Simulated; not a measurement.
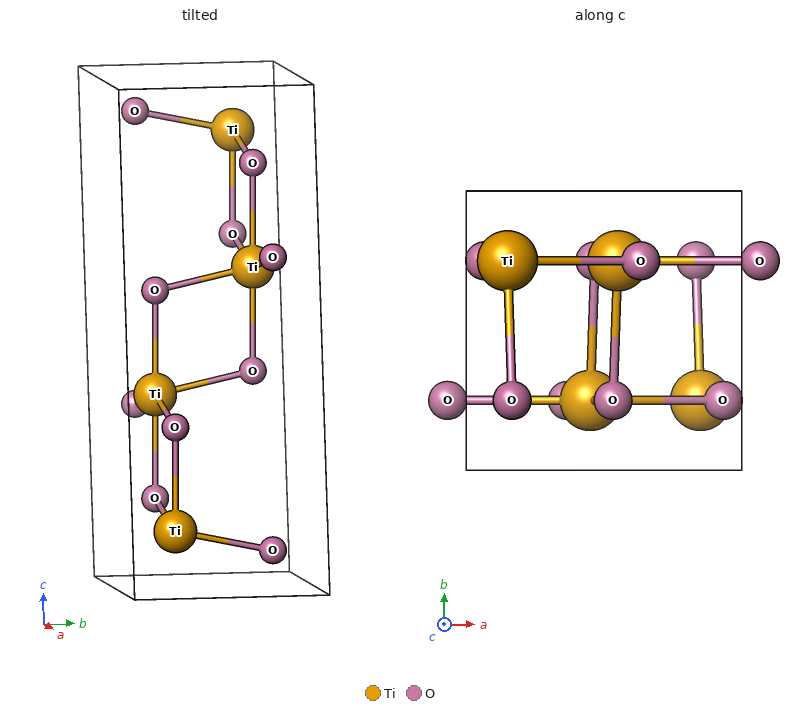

View slightly off an axis and along the c axis, drawn as a ball-and-stick model. The lines enclose the conventional unit cell; boundary atoms appear with their images.

Edges and angles: a = 3.771 Å, b = 3.771 Å, c = 9.665 Å, α = 90.00°, β = 98.98°, γ = 90.00°.

Bond cut-offs: O–Ti up to 2.43 Å (cut-off distances).

Formula?

Answer. TiO$_{2}$. The cell holds 4 Ti, 8 O, counting shared atoms by their share.

Name the space group.

Answer. P2_1/m (No. 11).

It goes back to a structure as deposited in the Crystallography Open Database. The cell was then strained or its atoms displaced on purpose. The program was used for an electronic-structure calculation on it.

At this level of theory the cell isn't at rest (stretched, at -4 GPa and force components up to 1.3 eV/Å), so its distances can differ from those at equilibrium, the more so the softer the solid.

A run of the PBEsol single point behind this (12 atoms in its input) took 12 s of wall time on 2 threads of Intel Xeon Platinum 8259CL (Skylake/Cascade Lake), with a peak memory of 0.63 GiB. The host was shared, and the program was a development build.
